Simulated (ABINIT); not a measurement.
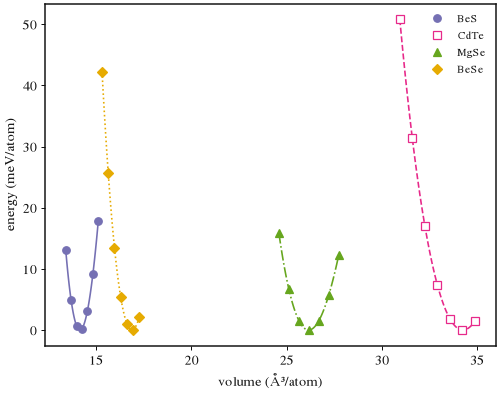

The picture above shows the energy against volume, with one curve for each compound, for BeS, BeSe, CdTe and MgSe (all in space group F-43m (No. 216)).

How it was computed, with ABINIT 10.8.3: plane-wave DFT, no spin polarisation; energies at scaled volumes of the given cell, shape and fractions fixed, counted from the fit's minimum, third-order Birch-Murnaghan fit. Level: PBEsol.

- occupations: Fermi–Dirac
- smearing width: 0.05 eV
- potentials: JTH PAW PBE v2.0

Settings that differ: BeS: wave cutoff 544 eV, k mesh 9×9×9; CdTe: wave cutoff 599 eV, k mesh 7×7×7; MgSe: wave cutoff 517 eV, k mesh 8×8×8; BeSe: wave cutoff 517 eV, k mesh 9×9×9.

Question: Order the curves by fitted equilibrium volume, smallest first.

Answer: BeS 14.153, BeSe 16.880, MgSe 26.162, CdTe 34.260 Å³/atom.

Question: Order the curves by fitted bulk modulus, smallest first.

Answer: CdTe 41.8, MgSe 47.2, BeSe 79.7, BeS 97.4 GPa.

Keep in mind: pressures at fixed basis lie under the slope of the energies.

Time and hardware: 4 timed runs behind this (PBEsol equation of state; inputs of 2 atoms) needed 49 s to 4.5 min of wall time each, on one thread of various AMD EPYC, Arm Neoverse and Intel Xeon processors. Launch command: `abinit run.abi > log 2>&1`. The hosts were shared with other jobs, which can slow a run.
